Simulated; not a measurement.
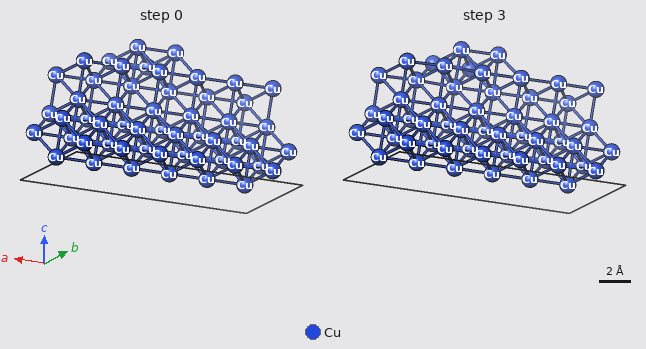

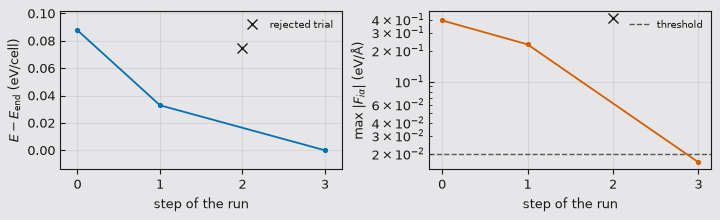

First and last geometry of a constrained relaxation of a slab of composition Cu (cut from the Fm-3m phase), with the history of the run. Style: ball-and-stick. Shown: the 1 × 2 repeat of the cell, outlined in the plane, without the vacuum (origin shifted), from a free direction.

Case: stripe over 2 of 6 cells, two steps. 12 atoms are held fixed.

All numbers below come from DFT PBE, scalar-relativistic, plane waves, PAW. (plane-wave cutoff 420 eV; k-point mesh 3 × 18 × 1; occupations gaussian; smearing width 0.1 eV; no spin polarisation; dipole correction; atoms relaxed in a fixed cell; force threshold 0.02 eV/Å; at most 45 steps)

Question: What do the curves and the structures tell?

Answer: It converged. The energy falls by 87.7 meV per cell of the calculation in 2 accepted moves (3 points after the start). Largest force component left free by the constraints: 0.39 eV/Å at the start, 0.017 eV/Å at the end. The line search rejected the trial step at point 2 of the run, counted from 0. The largest move is that of a Cu atom, 0.17 Å at 8° to the normal (−c side). The cell stays as it was. Some distances before and after: Cu–Cu 2.567 → 2.645 Å, Cu–Cu 2.567 → 2.491 Å, Cu–Cu 2.567 → 2.529 Å, Cu–Cu 2.567 → 2.596 Å. The run took 32 min on 4 threads of AMD EPYC (Zen 3) (shared host), peak memory 5.5 GiB.

```
step  E − E(0), meV/atom  largest force component, eV/Å      note
   0                0.00                         0.3933          
   1               -2.11                         0.2303          
   2               -0.51                         0.4122  rejected
   3               -3.37                         0.0166
```
